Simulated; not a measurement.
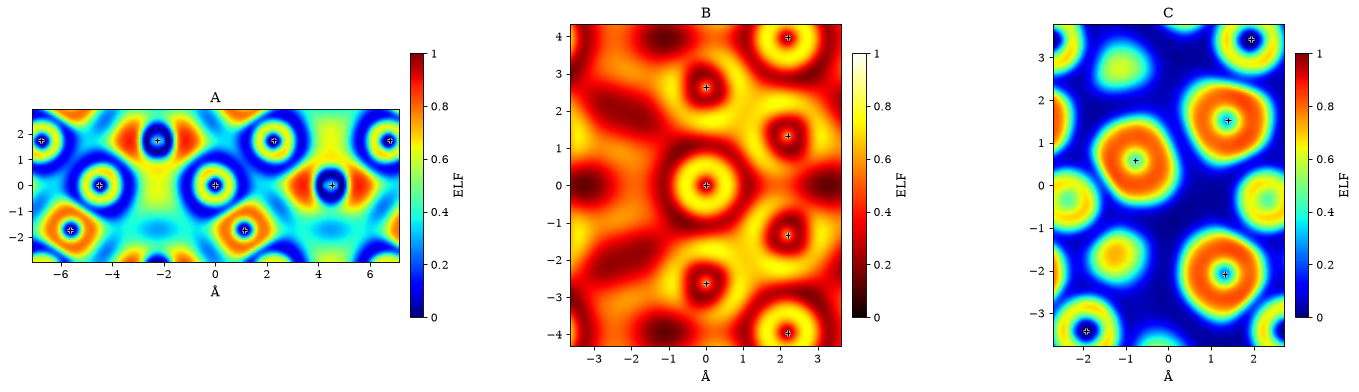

The electron localisation function of 3 systems, each on a plane through atoms (crosses mark nuclei in the plane).

All numbers below come from Kohn-Sham DFT of a periodic cell, LDA, built-in PAW.

System 1: TiO₂, the (011̄) plane of the conventional cell. Space group P2₁/c; a cell that goes back to a database of computed crystals (as listed there, or changed since), not necessarily the ambient phase.

```
CELL_PARAMETERS angstrom
4.73044 0.00000 -0.00672
0.00000 4.82121 0.00000
-0.85507 0.00000 4.87176
ATOMIC_POSITIONS crystal
Ti 0.27960 0.05388 0.21255
Ti 0.72040 0.55388 0.28745
Ti 0.72040 0.94612 0.78745
Ti 0.27960 0.44612 0.71255
O 0.06654 0.16882 0.84316
O 0.93346 0.66882 0.65684
O 0.93346 0.83118 0.15684
O 0.06654 0.33118 0.34316
O 0.44160 0.75878 0.47336
O 0.55840 0.25878 0.02664
O 0.55840 0.24122 0.52664
O 0.44160 0.74122 0.97336
```

System 2: Ti₂AlC, the (110) plane of the conventional cell. Space group P6₃/mmc; a cell that goes back to a database of computed crystals (as listed there, or changed since), not necessarily the ambient phase.

```xyz
8
Lattice="3.0139 0.0000 0.0000 -1.5069 2.6101 0.0000 0.0000 0.0000 13.5131" Properties=species:S:1:pos:R:3 pbc="T T T"
Ti    0.0000    1.7401    5.6278
Ti    1.5070    0.8700   12.3844
Ti    1.5070    0.8700    7.8853
Ti    0.0000    1.7401    1.1287
Al    1.5070    0.8700    3.3783
Al    0.0000    1.7401   10.1348
C     0.0000    0.0000    6.7566
C     0.0000    0.0000    0.0000
```

System 3: Si₂Mo, the (110) plane of the conventional cell. Space group P6₂22; a cell that goes back to a database of computed crystals (as listed there, or changed since), not necessarily the ambient phase; computed pressure about −5 GPa in this cell.

```yaml
crystal:
  lattice:
    - [4.58547, 0.00000, 0.00000]
    - [-2.29274, 3.97113, 0.00000]
    - [0.00000, 0.00000, 6.57976]
  atoms:
    - { symbol: Mo, position: [0.50000, 0.50000, 0.83333] }
    - { symbol: Mo, position: [0.00000, 0.50000, 0.16667] }
    - { symbol: Mo, position: [0.50000, 0.00000, 0.50000] }
    - { symbol: Si, position: [0.16387, 0.32775, 0.50000] }
    - { symbol: Si, position: [0.67225, 0.83613, 0.16667] }
    - { symbol: Si, position: [0.83613, 0.16387, 0.83333] }
    - { symbol: Si, position: [0.83613, 0.67225, 0.50000] }
    - { symbol: Si, position: [0.32775, 0.16387, 0.16667] }
    - { symbol: Si, position: [0.16387, 0.83613, 0.83333] }
```

Which map belongs to which system?

Answer. Panel A is system 2, Ti₂AlC: the plane holds Ti, Al and C. Ti–C (2.07 Å): the ELF peaks at about 0.75 in the valence shell of C, 0.7 Å from its nucleus, and is about 0.25 at the midpoint. Panel B is system 3, Si₂Mo: the plane holds Mo and Si. Si–Si (2.55 Å): the ELF peaks at about 0.70 between the atoms. Panel C is system 1, TiO₂: the plane holds Ti and O. Ti–O (1.98 Å): the ELF peaks at about 0.85 in the valence shell of O, 0.6 Å from its nucleus, and is about 0.25 at the midpoint: no shared electron pair shows on this line.

Wall time of the runs: LDA band structure (9 atoms), 15 s; LDA cell relaxation (2 runs, 8 to 12 atoms), 15 s to 2.4 min each. They ran on 4 threads of Arm Neoverse V1 or Arm Neoverse V2. Launch command: `dft run input.yaml --threads 4 --pin off --max-ram 11264MiB --backend cpu --events-out ev --progress --plain --runs-dir out`. This isn't a like-for-like benchmark. The hosts were shared with other jobs. The program was a development build.
